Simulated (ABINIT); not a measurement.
Band-structure run, with input and output: InGaP₂ (part 3 of 3)

Continued. System: InGaP₂ (4 atoms in the cell). Method: Kohn-Sham DFT of a periodic cell, TB-mBJ, JTH PAW LDA v2.0, no spin polarisation (ABINIT 10.8.3); cutoff 707.5 eV, 4×4×4 k-mesh, fermi-dirac of 0.05 eV. The structure derives from a Materials Project entry.

Geometry of the input (Å; fractional positions):
```
2.0274  1.1705  6.6343
-2.0274  1.1705  6.6343
0.0000  -2.3410  6.6343
In 0.4998  0.4998  0.4998
Ga 0.9998  0.9998  0.9998
P  0.3700  0.3700  0.3700
P  0.8804  0.8804  0.8804
```

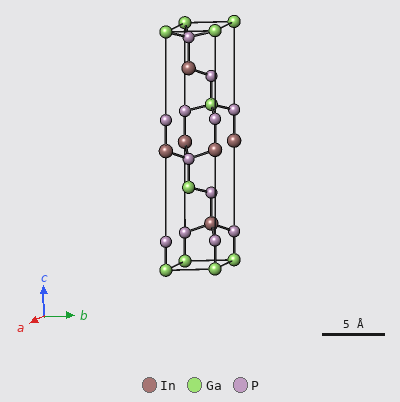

**Figure 1.** The input geometry (ball-and-stick view of the cell 3 times as large as that of the calculation, set on its symmetry axes, seen slightly off an axis).

What the program printed, continued:
```
  4.3490E-01  4.4328E-01  5.4913E-01  5.7161E-01
 Non-SCF case, kpt   11 (  0.50000  0.03124 -0.03124), residuals and eigenvalues=
  2.44E-12  3.56E-12  5.41E-12  4.86E-12  5.74E-12  6.04E-12  2.35E-12  9.67E-12
  7.58E-12  9.56E-12  3.23E-12  3.58E-12  3.69E-12  2.38E-12  6.38E-12  5.71E-12
  3.80E-12  8.03E-12  2.45E-12  3.02E-12  6.44E-12  8.52E-12  4.60E-12  4.84E-12
  8.51E-12  2.87E-11  2.80E-07  1.27E-06
 -3.8125E-01 -3.8010E-01 -3.7850E-01 -3.7657E-01 -3.7606E-01 -3.6188E-01
 -3.5535E-01 -3.5506E-01 -3.5213E-01 -3.5047E-01 -1.8724E-01 -1.7834E-01
 -3.4206E-02 -1.1993E-02  6.8165E-02  7.4349E-02  9.5089E-02  1.1514E-01
  2.7899E-01  3.0770E-01  3.5197E-01  3.6152E-01  3.9768E-01  4.1584E-01
  4.4193E-01  4.6205E-01  5.3284E-01  5.5385E-01
 Non-SCF case, kpt   12 (  0.50000  0.06247 -0.06247), residuals and eigenvalues=
  6.67E-12  4.69E-12  8.39E-12  6.32E-12  7.45E-12  8.72E-12  9.76E-12  8.73E-12
  6.43E-12  2.73E-12  6.64E-12  5.86E-12  9.54E-12  5.57E-12  3.06E-12  4.68E-12
  4.89E-12  9.97E-12  8.41E-12  2.48E-12  5.01E-12  2.82E-12  4.45E-12  7.08E-12
  6.84E-12  3.43E-11  4.14E-09  4.99E-08
 -3.8118E-01 -3.8016E-01 -3.7852E-01 -3.7654E-01 -3.7610E-01 -3.6175E-01
 -3.5538E-01 -3.5510E-01 -3.5204E-01 -3.5061E-01 -1.8544E-01 -1.7688E-01
 -3.4384E-02 -1.1899E-02  6.2970E-02  7.0581E-02  9.2787E-02  1.0957E-01
  2.9893E-01  3.2348E-01  3.4924E-01  3.5959E-01  3.8593E-01  3.9724E-01
  4.5807E-01  4.8192E-01  5.0805E-01  5.3032E-01
 Non-SCF case, kpt   13 (  0.50000  0.09371 -0.09371), residuals and eigenvalues=
  8.73E-12  7.69E-12  3.58E-12  9.33E-12  4.93E-12  4.57E-12  3.59E-12  3.65E-12
  2.85E-12  5.29E-12  6.64E-12  4.95E-12  2.96E-12  4.70E-12  7.72E-12  4.36E-12
  7.05E-12  5.17E-12  4.02E-12  3.49E-12  4.00E-12  1.88E-12  3.74E-12  4.33E-12
  1.56E-09  1.05E-08  3.63E-08  3.15E-07
 -3.8108E-01 -3.8026E-01 -3.7854E-01 -3.7649E-01 -3.7616E-01 -3.6160E-01
 -3.5543E-01 -3.5513E-01 -3.5189E-01 -3.5081E-01 -1.8282E-01 -1.7482E-01
 -3.5277E-02 -1.2549E-02  5.5655E-02  6.4385E-02  9.2873E-02  1.0607E-01
  3.2178E-01  3.2789E-01  3.4840E-01  3.6551E-01  3.8224E-01  3.8876E-01
  4.6885E-01  4.8505E-01  4.9752E-01  5.1183E-01
 Non-SCF case, kpt   14 (  0.50000  0.12495 -0.12495), residuals and eigenvalues=
  4.85E-12  9.67E-12  3.26E-12  3.45E-12  7.73E-12  7.43E-12  6.36E-12  5.43E-12
  5.34E-12  6.74E-12  5.52E-12  2.54E-12  6.85E-12  4.95E-12  7.92E-12  6.03E-12
  3.93E-12  5.05E-12  9.30E-12  8.67E-12  8.52E-12  5.15E-12  2.99E-12  9.61E-12
  3.84E-09  1.58E-07  1.60E-05  3.09E-05
 -3.8098E-01 -3.8036E-01 -3.7856E-01 -3.7643E-01 -3.7623E-01 -3.6149E-01
 -3.5544E-01 -3.5515E-01 -3.5169E-01 -3.5105E-01 -1.8002E-01 -1.7274E-01
 -3.7333E-02 -1.4697E-02  4.9990E-02  5.9145E-02  9.4853E-02  1.0579E-01
  3.1445E-01  3.2192E-01  3.6578E-01  3.7769E-01  3.8398E-01  4.0158E-01
  4.6516E-01  4.6996E-01  5.0149E-01  5.0822E-01
 Non-SCF case, kpt   15 (  0.50000  0.15618 -0.15618), residuals and eigenvalues=
  8.65E-12  7.44E-12  6.28E-12  6.77E-12  5.66E-12  8.29E-12  6.59E-12  5.34E-12
  3.00E-12  8.33E-12  5.93E-12  2.22E-12  3.17E-12  3.46E-12  8.79E-12  7.14E-12
  4.17E-12  5.60E-12  4.67E-12  8.05E-12  5.20E-12  4.10E-12  4.87E-12  9.05E-12
  1.07E-10  2.18E-09  5.43E-07  7.24E-06
 -3.8092E-01 -3.8044E-01 -3.7856E-01 -3.7638E-01 -3.7629E-01 -3.6145E-01
 -3.5540E-01 -3.5520E-01 -3.5146E-01 -3.5129E-01 -1.7811E-01 -1.7136E-01
 -4.0090E-02 -1.7951E-02  4.8332E-02  5.8407E-02  9.7499E-02  1.0744E-01
  3.0152E-01  3.0790E-01  3.7214E-01  3.8397E-01  4.0186E-01  4.1963E-01
  4.5874E-01  4.6722E-01  4.9279E-01  5.0946E-01
 Non-SCF case, kpt   16 (  0.50000  0.18742 -0.18742), residuals and eigenvalues=
  5.02E-12  9.30E-12  5.03E-12  3.30E-12  4.12E-12  9.20E-12  3.09E-12  3.26E-12
  3.37E-12  3.90E-12  6.65E-12  3.47E-12  6.41E-12  8.61E-12  5.42E-12  6.62E-12
  2.14E-12  3.41E-12  8.85E-12  9.85E-12  8.87E-12  5.00E-12  6.86E-12  7.28E-12
  1.12E-10  2.04E-09  3.78E-08  5.42E-06
 -3.8095E-01 -3.8043E-01 -3.7856E-01 -3.7640E-01 -3.7628E-01 -3.6144E-01
 -3.5536E-01 -3.5523E-01 -3.5153E-01 -3.5122E-01 -1.7845E-01 -1.7140E-01
 -4.1842E-02 -2.0153E-02  5.1086E-02  6.2676E-02  9.9867E-02  1.0970E-01
  2.9053E-01  2.9634E-01  3.6786E-01  3.8150E-01  4.1886E-01  4.2109E-01
  4.5545E-01  4.7440E-01  4.9037E-01  5.2210E-01

Result for kinetic energy density :

--------------------------------------------------------------------------------
 Total kinetic energy density [Ha/Bohr^3]
)     Maximum=    1.1049E+00  at reduced coord.    0.4333    0.4667    0.5667
)     Minimum=    8.5065E-04  at reduced coord.    0.7556    0.7556    0.7444
   Integrated=    2.3882E+01
--------------------------------------------------------------------------------

--- !ResultsGS
iteration_state: {dtset: 2, }
comment   : Summary of ground state results
lattice_vectors:
- [  3.8311774,   2.2119313,  12.5370909, ]
- [ -3.8311774,   2.2119313,  12.5370909, ]
- [  0.0000000,  -4.4238626,  12.5370909, ]
lattice_lengths: [  13.29471,   13.29471,   13.29471, ]
lattice_angles: [ 33.497,  33.497,  33.497, ] # degrees, (23, 13, 12)
lattice_volume:   6.3745850E+02
convergence: {deltae:  0.000E+00, res2:  0.000E+00, residm:  9.968E-12, diffor:  0.000E+00, }
etotal    :  -1.20448178E+02
entropy   :   0.00000000E+00
fermie    :   2.00305249E-01
cartesian_stress_tensor: null
pressure_GPa: null
xred      :
- [  4.9975E-01,   4.9975E-01,   4.9975E-01, In]
- [  9.9978E-01,   9.9978E-01,   9.9978E-01, Ga]
- [  3.7004E-01,   3.7004E-01,   3.7004E-01,  P]
- [  8.8042E-01,   8.8043E-01,   8.8043E-01,  P]
cartesian_forces: null
force_length_stats: {min: null, max: null, mean: null, }
...

 Integrated electronic density in atomic spheres:
 ------------------------------------------------
 Atom  Sphere_radius  Integrated_density
    1        2.50645         11.20974353
    2        2.10359         10.93452063
    3        1.60765          1.52525676
    4        1.60765          1.54951871

================================================================================

 ----iterations are completed or convergence reached----

 Mean square residual over all n,k,spin=   57.115E-13; max=  99.685E-13
 reduced coordinates (array xred) for    4 atoms
       0.499753000000      0.499753000000      0.499753000000
       0.999781000000      0.999781000000      0.999781000000
       0.370042000000      0.370042000000      0.370042000000
       0.880425000000      0.880425000000      0.880425000000

 cartesian coordinates (angstrom) at end:
    1     -0.00000000000000    -0.00000000004998     9.94659811090550
    2      0.00000000000000    -0.00000000009998    19.89866955459841
    3      0.00000000000000    -0.00000000003700     7.36495640477535
    4     -0.00000000000000    -0.00000000008804    17.52312370669906
 length scales=  1.889726125908  1.889726125908  1.889726125908 bohr
              =  1.000000000000  1.000000000000  1.000000000000 angstroms
 Eigenvalues (hartree) for nkpt=  16  k points:
 kpt#   1, nband= 28, wtk=  1.00000, kpt=  0.0000  0.0000  0.0000 (reduced coord)
  -0.38142   -0.37920   -0.37920   -0.37629   -0.37629   -0.35862   -0.35698   -0.35698
  -0.35119   -0.35119   -0.25548   -0.19253   -0.03886    0.12958    0.12958    0.16627
   0.17209    0.17209    0.22702    0.25815    0.33345    0.33345    0.33636    0.36822
   0.36822    0.48318    0.51583    0.52793
 kpt#   2, nband= 28, wtk=  1.00000, kpt=  0.0556  0.0000  0.0000 (reduced coord)
  -0.38140   -0.37924   -0.37918   -0.37630   -0.37628   -0.35868   -0.35697   -0.35692
  -0.35123   -0.35118   -0.25431   -0.19175   -0.03814    0.12122    0.12825    0.16101
   0.16535    0.16982    0.23655    0.26506    0.33191    0.33696    0.33948    0.36554
   0.37164    0.48430    0.51853    0.52245
 kpt#   3, nband= 28, wtk=  1.00000, kpt=  0.1111  0.0000  0.0000 (reduced coord)
  -0.38137   -0.37934   -0.37911   -0.37632   -0.37627   -0.35891   -0.35689   -0.35671
  -0.35133   -0.35115   -0.25081   -0.18948   -0.03613    0.10228    0.12460    0.13822
   0.16101    0.16367    0.25477    0.27993    0.32787    0.34676    0.34821    0.36209
   0.38142    0.48108    0.49989    0.52533
 kpt#   4, nband= 28, wtk=  1.00000, kpt=  0.1667  0.0000  0.0000 (reduced coord)
  -0.38133   -0.37948   -0.37901   -0.37636   -0.37625   -0.35932   -0.35669   -0.35641
  -0.35148   -0.35109   -0.24511   -0.18594   -0.03335    0.08070    0.11204    0.11942
   0.15337    0.15515    0.27058    0.29390    0.32443    0.35514    0.36093    0.37124
   0.39626    0.46801    0.48332    0.52392
 kpt#   5, nband= 28, wtk=  1.00000, kpt=  0.2222  0.0000  0.0000 (reduced coord)
  -0.38128   -0.37964   -0.37889   -0.37641   -0.37621   -0.35988   -0.35640   -0.35606
  -0.35165   -0.35100   -0.23739   -0.18154   -0.03082    0.06095    0.08584    0.11365
   0.14291    0.14580    0.27847    0.30204    0.32300    0.36812    0.37712    0.38641
   0.41438    0.45319    0.47466    0.52346
 kpt#   6, nband= 28, wtk=  1.00000, kpt=  0.2778  0.0000  0.0000 (reduced coord)
  -0.38125   -0.37980   -0.37877   -0.37646   -0.37617   -0.36050   -0.35608   -0.35572
  -0.35183   -0.35088   -0.22791   -0.17702   -0.03015    0.04517    0.06263    0.10808
   0.13031    0.13681    0.27895    0.30486    0.32578    0.38479    0.39290    0.39389
   0.43304    0.44701    0.47977    0.50770
 kpt#   7, nband= 28, wtk=  1.00000, kpt=  0.3333  0.0000  0.0000 (reduced coord)
  -0.38124   -0.37993   -0.37865   -0.37651   -0.37613   -0.36107   -0.35577   -0.35543
  -0.35197   -0.35073   -0.21710   -0.17353   -0.03219    0.02886    0.05047    0.10331
   0.11628    0.12903    0.27648    0.30415    0.33254    0.38824    0.39507    0.40655
   0.44668    0.45591    0.48570    0.51143
 kpt#   8, nband= 28, wtk=  1.00000, kpt=  0.3889  0.0000  0.0000 (reduced coord)
  -0.38125   -0.38002   -0.37857   -0.37655   -0.37609   -0.36153   -0.35553   -0.35522
  -0.35208   -0.35058   -0.20561   -0.17254   -0.03494    0.01010    0.05189    0.09973
   0.10152    0.12304    0.27384    0.30263    0.34003    0.37937    0.39808    0.41758
   0.44998    0.45439    0.49993    0.53575
 kpt#   9, nband= 28, wtk=  1.00000, kpt=  0.4444  0.0000  0.0000 (reduced coord)
  -0.38127   -0.38006   -0.37851   -0.37657   -0.37606   -0.36183   -0.35539   -0.35509
  -0.35214   -0.35047   -0.19457   -0.17513   -0.03532   -0.00533    0.06021    0.08687
   0.09753    0.11927    0.27207    0.30136    0.34743    0.36880    0.40374    0.42616
   0.44173    0.44646    0.53011    0.56276
 kpt#  10, nband= 28, wtk=  1.00000, kpt=  0.5000  0.0000  0.0000 (reduced coord)
  -0.38128   -0.38008   -0.37849   -0.37658   -0.37605   -0.36193   -0.35534   -0.35505
  -0.35216   -0.35043   -0.18788   -0.17887   -0.03421   -0.01211    0.06976    0.07542
   0.09679    0.11799    0.27146    0.30085    0.35280    0.36201    0.40790    0.43047
   0.43490    0.44328    0.54913    0.57161
 kpt#  11, nband= 28, wtk=  1.00000, kpt=  0.5000  0.0312 -0.0312 (reduced coord)
  -0.38125   -0.38010   -0.37850   -0.37657   -0.37606   -0.36188   -0.35535   -0.35506
  -0.35213   -0.35047   -0.18724   -0.17834   -0.03421   -0.01199    0.06816    0.07435
   0.09509    0.11514    0.27899    0.30770    0.35197    0.36152    0.39768    0.41584
   0.44193    0.46205    0.53284    0.55385
 kpt#  12, nband= 28, wtk=  1.00000, kpt=  0.5000  0.0625 -0.0625 (reduced coord)
  -0.38118   -0.38016   -0.37852   -0.37654   -0.37610   -0.36175   -0.35538   -0.35510
  -0.35204   -0.35061   -0.18544   -0.17688   -0.03438   -0.01190    0.06297    0.07058
   0.09279    0.10957    0.29893    0.32348    0.34924    0.35959    0.38593    0.39724
   0.45807    0.48192    0.50805    0.53032
 kpt#  13, nband= 28, wtk=  1.00000, kpt=  0.5000  0.0937 -0.0937 (reduced coord)
  -0.38108   -0.38026   -0.37854   -0.37649   -0.37616   -0.36160   -0.35543   -0.35513
  -0.35189   -0.35081   -0.18282   -0.17482   -0.03528   -0.01255    0.05565    0.06438
   0.09287    0.10607    0.32178    0.32789    0.34840    0.36551    0.38224    0.38876
   0.46885    0.48505    0.49752    0.51183
 kpt#  14, nband= 28, wtk=  1.00000, kpt=  0.5000  0.1249 -0.1249 (reduced coord)
  -0.38098   -0.38036   -0.37856   -0.37643   -0.37623   -0.36149   -0.35544   -0.35515
  -0.35169   -0.35105   -0.18002   -0.17274   -0.03733   -0.01470    0.04999    0.05914
   0.09485    0.10579    0.31445    0.32192    0.36578    0.37769    0.38398    0.40158
   0.46516    0.46996    0.50149    0.50822
 kpt#  15, nband= 28, wtk=  1.00000, kpt=  0.5000  0.1562 -0.1562 (reduced coord)
  -0.38092   -0.38044   -0.37856   -0.37638   -0.37629   -0.36145   -0.35540   -0.35520
  -0.35146   -0.35129   -0.17811   -0.17136   -0.04009   -0.01795    0.04833    0.05841
   0.09750    0.10744    0.30152    0.30790    0.37214    0.38397    0.40186    0.41963
   0.45874    0.46722    0.49279    0.50946
 kpt#  16, nband= 28, wtk=  1.00000, kpt=  0.5000  0.1874 -0.1874 (reduced coord)
  -0.38095   -0.38043   -0.37856   -0.37640   -0.37628   -0.36144   -0.35536   -0.35523
  -0.35153   -0.35122   -0.17845   -0.17140   -0.04184   -0.02015    0.05109    0.06268
   0.09987    0.10970    0.29053    0.29634    0.36786    0.38150    0.41886    0.42109
   0.45545    0.47440    0.49037    0.52210

== END DATASET(S) ==============================================================
================================================================================

 -outvars: echo values of variables after computation  --------
            acell      1.8897261259E+00  1.8897261259E+00  1.8897261259E+00 Bohr
           etotal1    -1.2044817779E+02
            fcart1     9.9999999999E+99  9.9999999999E+99  9.9999999999E+99
                       9.9999999999E+99  9.9999999999E+99  9.9999999999E+99
                       9.9999999999E+99  9.9999999999E+99  9.9999999999E+99
                       9.9999999999E+99  9.9999999999E+99  9.9999999999E+99
            rprim      2.0273717651E+00  1.1705036343E+00  6.6343427726E+00
                      -2.0273717651E+00  1.1705036343E+00  6.6343427726E+00
                       0.0000000000E+00 -2.3410072687E+00  6.6343427726E+00
           strten1     9.9999999999E+99  9.9999999999E+99  9.9999999999E+99
                       9.9999999999E+99  9.9999999999E+99  9.9999999999E+99
           xangst     -3.6710386380E-17 -4.9975352666E-11  9.9465981109E+00
                       2.9142482620E-17 -9.9978653823E-11  1.9898669555E+01
                       1.5583565946E-16 -3.7004195502E-11  7.3649564048E+00
                      -3.1892494081E-16 -8.8042618587E-11  1.7523123707E+01
             xred      4.9975300000E-01  4.9975300000E-01  4.9975300000E-01
                       9.9978100000E-01  9.9978100000E-01  9.9978100000E-01
                       3.7004200000E-01  3.7004200000E-01  3.7004200000E-01
                       8.8042500000E-01  8.8042500000E-01  8.8042500000E-01
 Calculation completed.
```

Launch command: `abinit run.abi > log 2>&1`.
